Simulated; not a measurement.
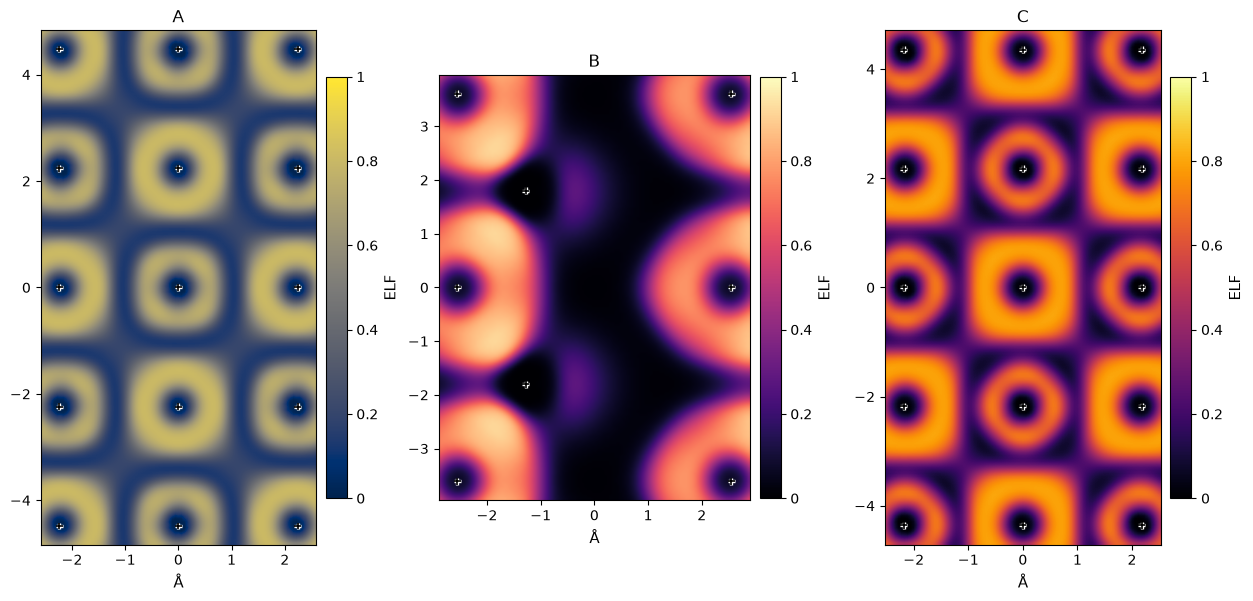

The ELF of 3 systems, each on a plane through atoms (crosses mark nuclei in the plane).

All numbers below come from Kohn-Sham DFT of a periodic cell, PBE0, built-in PAW.

System 1: TiC, the (010) plane of the conventional cell. Space group Fm-3m; a cell that goes back to a database of computed crystals (as listed there, or changed since), not necessarily the ambient phase; computed pressure about −10 GPa in this cell.

```yaml
crystal:
  lattice:
    - [4.36012, 0.00000, 0.00000]
    - [0.00000, 4.36012, 0.00000]
    - [0.00000, 0.00000, 4.36012]
  atoms:
    - { symbol: Ti, position: [0.00000, 0.00000, 0.00000] }
    - { symbol: Ti, position: [0.50000, 0.50000, 0.00000] }
    - { symbol: Ti, position: [0.50000, 0.00000, 0.50000] }
    - { symbol: Ti, position: [0.00000, 0.50000, 0.50000] }
    - { symbol: C, position: [0.50000, 0.00000, 0.00000] }
    - { symbol: C, position: [0.00000, 0.50000, 0.00000] }
    - { symbol: C, position: [0.00000, 0.00000, 0.50000] }
    - { symbol: C, position: [0.50000, 0.50000, 0.50000] }
```

System 2: BeSe, the (101) plane of the conventional cell. Space group F-43m; computed pressure about 2 GPa in this cell.

```
Se Be
1.0
     5.10358    0.00000    0.00000
     0.00000    0.00000   -5.10358
     0.00000    5.10358    0.00000
Se Be
4 4
Direct
  0.75000 0.75000 0.25000
  0.25000 0.75000 0.75000
  0.25000 0.25000 0.25000
  0.75000 0.25000 0.75000
  0.50000 0.50000 0.00000
  0.00000 0.50000 0.50000
  0.00000 0.00000 0.00000
  0.50000 0.00000 0.50000
```

System 3: TaN, the (010) plane of the conventional cell. Space group Fm-3m; a cell that goes back to a database of computed crystals (as listed there, or changed since), not necessarily the ambient phase; computed pressure about −21 GPa in this cell.

```yaml
crystal:
  lattice:
    - [4.48085, 0.00000, 0.00000]
    - [0.00000, 4.48085, 0.00000]
    - [0.00000, 0.00000, 4.48085]
  atoms:
    - { symbol: Ta, position: [0.50000, 0.00000, 0.00000] }
    - { symbol: Ta, position: [0.00000, 0.50000, 0.00000] }
    - { symbol: Ta, position: [0.00000, 0.00000, 0.50000] }
    - { symbol: Ta, position: [0.50000, 0.50000, 0.50000] }
    - { symbol: N, position: [0.00000, 0.00000, 0.00000] }
    - { symbol: N, position: [0.50000, 0.50000, 0.00000] }
    - { symbol: N, position: [0.50000, 0.00000, 0.50000] }
    - { symbol: N, position: [0.00000, 0.50000, 0.50000] }
```

> Which map belongs to which system?

Panel A is system 3, TaN: the plane holds Ta and N. Ta–N (2.24 Å): the ELF peaks at about 0.80 in the valence shell of N, 0.7 Å from its nucleus, and is about 0.15 at the midpoint; no localised pair shows between them. Panel B is system 2, BeSe: the plane holds Se and Be. Be–Se (2.21 Å): the ELF peaks at about 0.90 between the atoms, as expected for a polar covalent bond. Panel C is system 1, TiC: the plane holds Ti and C. Ti–C (2.18 Å): the ELF peaks at about 0.80 in the valence shell of C, 0.7 Å from its nucleus, and is about 0.30 at the midpoint.

Time and hardware: 3 timed runs behind this (PBE0 single point; inputs of 2 atoms) took 11 to 26 s of wall time each, on 2 threads of various AMD EPYC and Arm Neoverse processors, plus one NVIDIA H100 GPU for one of the runs. Launch command of the longest: `dft run input.yaml --threads 2 --pin off --max-ram 5632MiB --backend cpu --events-out ev --progress --plain --runs-dir out`. The hosts were shared, so the times are rough. The program was a development build.
